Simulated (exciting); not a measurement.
```yaml
crystal:
  lattice:
    - [4.31080, 0.00000, 0.00000]
    - [0.00000, 4.31080, 0.00000]
    - [0.00000, 0.00000, 4.31080]
  atoms:
    - { symbol: Fe, position: [0.00000, 0.00000, 0.00000] }
    - { symbol: Fe, position: [0.50000, 0.50000, 0.00000] }
    - { symbol: Fe, position: [0.50000, 0.00000, 0.50000] }
    - { symbol: Fe, position: [0.00000, 0.50000, 0.50000] }
    - { symbol: O, position: [0.50000, 0.00000, 0.00000] }
    - { symbol: O, position: [0.00000, 0.50000, 0.00000] }
    - { symbol: O, position: [0.00000, 0.00000, 0.50000] }
    - { symbol: O, position: [0.50000, 0.50000, 0.50000] }
```

Space group Fm-3m; spin-polarised.

The calculation used Kohn-Sham DFT of a periodic cell, PBE, all-electron LAPW+lo, shipped species files (exciting sodium).

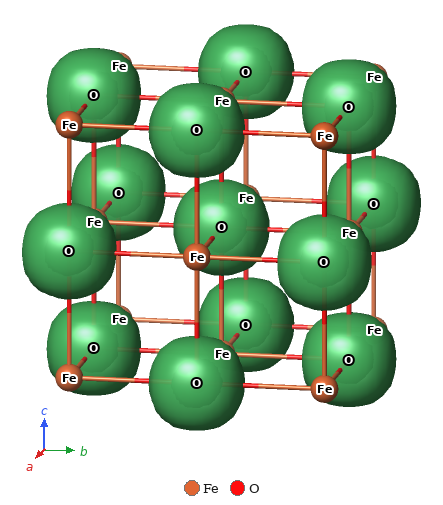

FeO. Isosurface of the ELF at 0.7 (green), seen slightly off an axis. Core shells and regions of very low density are left out. Sticks mark near contacts.

### Describe the localisation domains.

The surface consists of four regions wrapped around O (the valence shell of each), counted in one cell of 8 atoms. Regions shared between cells count once. Profiles from the grid: Fe–O (2.16 Å): the ELF peaks at about 0.85 in the valence shell of O, 0.6 Å from its nucleus, and drops to about 0.10 between the two atoms (no shared electron pair shows on this line).

The PBE single point behind this (2 atoms in its input) needed 4 min of wall time on one thread of Arm Neoverse V2. Command: `OMP_NUM_THREADS=1 exciting_smp`. The host was shared with other jobs, which can slow a run.
